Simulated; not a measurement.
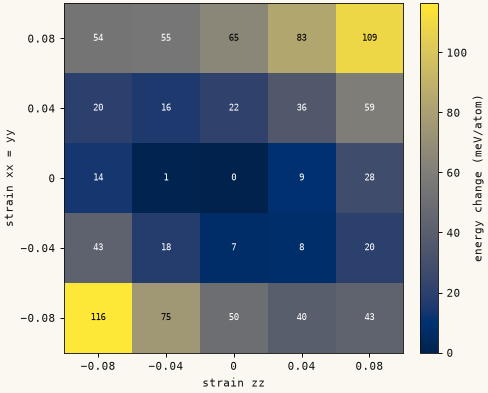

The picture above shows the map of the energy change over strain zz and strain xx = yy.

Calculation: biaxial strain in the xy plane and strain along z of a crystal, fractional coordinates fixed, by plane-wave density functional theory with PAW datasets, free energies less that of the undisturbed cell. Level: PBEsol, no spin polarisation.

For which of these solids was it computed?
A. YTe, Fm-3m (No. 225), 28.3 Å³/atom
B. Ca₃GeN, Pm-3m (No. 221), 21.5 Å³/atom
C. Na₂Te, Fm-3m (No. 225), 32.6 Å³/atom

C, Na₂Te: energy change from 0 meV/atom to 116 meV/atom. The others give: YTe, energy change from 0 meV/atom to 430 meV/atom; Ca₃GeN, energy change from 0 meV/atom to 298 meV/atom.

For Ca₃GeN, limits of the calculation: no spin polarisation, a magnetic state may lie lower; reference crystal is not relaxed.

For Na₂Te, limits of the calculation: reference crystal is not relaxed.

For YTe, limits of the calculation: reference crystal is not relaxed.

Timing: 75 of the runs behind this (PBEsol single point; inputs of 2 to 5 atoms) took 1.7 to 38 s of wall time each (median 17 s), on one thread of various Arm Neoverse and Intel Xeon processors. The hosts were shared with other jobs. The program was a development build.
